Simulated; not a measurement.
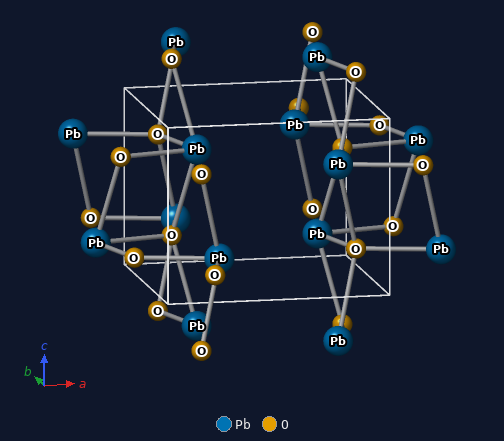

This ball-and-stick model is shown slightly off an axis. Atoms at the boundary of the conventional unit cell (the box) are drawn once for each face, edge or corner they touch. Bonded atoms from the next cells complete the picture.

PbO, space group Pbcm (No. 57), a = 5.931 Å, b = 5.501 Å, c = 4.708 Å, α = 90.00°, β = 90.00°, γ = 90.00°. Origin of the cell: a structure as deposited in the Crystallography Open Database. Earlier steps of the study may have refined or changed the cell and positions. It was run through an electronic-structure code as a DFT input.

This one geometry was computed with an electronic-structure code (DFT, plane waves, PAW) at six levels of theory: Hartree-Fock, dielectric-dependent PBE0 (fraction 1/eps_inf of PBE), HSE06, PBE, LDA and PBE with spin-orbit coupling.

### Which level gives the highest pressure at this volume, and what does that say about its equilibrium volume?

Highest: PBE (4.6 GPa) and PBE with spin-orbit coupling (4.4 GPa), which points to the largest equilibrium volume. Lowest, with the smallest volume: LDA (-2.4 GPa). Levels within 0.5 GPa of each other can't be told apart.

### How does the band gap change with the level of theory?

PBE with spin-orbit coupling: a gap of 1.99 eV, indirect; LDA: a gap of 2.00 eV, indirect; PBE: a gap of 2.12 eV, indirect; HSE06: a gap of 2.95 eV, indirect; dielectric-dependent PBE0 (fraction 1/eps_inf of PBE): a gap of 2.96 eV, indirect; Hartree-Fock: a gap of 8.93 eV, indirect.

### Collect the results in a table.

| level | cutoff (eV) | k-mesh of the run's cell | gap (eV) | pressure (GPa) |
| --- | --- | --- | --- | --- |
| Hartree-Fock | 420 | 4×4×4 | 8.93 | 1.4 |
| dielectric-dependent PBE0 (fraction 1/eps_inf of PBE) | 420 | 4×4×4 | 2.96 | 2.3 |
| HSE06 | 420 | 4×4×4 | 2.95 | 0.8 |
| PBE | 420 | 4×6×6 | 2.12 | 4.6 |
| LDA | 420 | 4×6×6 | 2.00 | -2.4 |
| PBE with spin-orbit coupling | 420 | 4×6×6 | 1.99 | 4.4 |

Gaps are taken on the k-mesh, the band path or extra points of each run.

Timing: 6 timed runs behind this (inputs of 8 atoms) took 4.9 s to 3 min of wall time each (median 1.7 min), on 4 threads of Arm Neoverse V2. For example: LDA single point, 4.9 s; PBE band structure, 8.1 s; HSE06 single point, 2.6 min. Launch command: `dft run input.yaml --threads 4 --pin off --max-ram 7372MiB --backend cpu --events-out ev --progress --plain --runs-dir out`. This isn't a like-for-like benchmark. The hosts were shared, and the program was a development build.
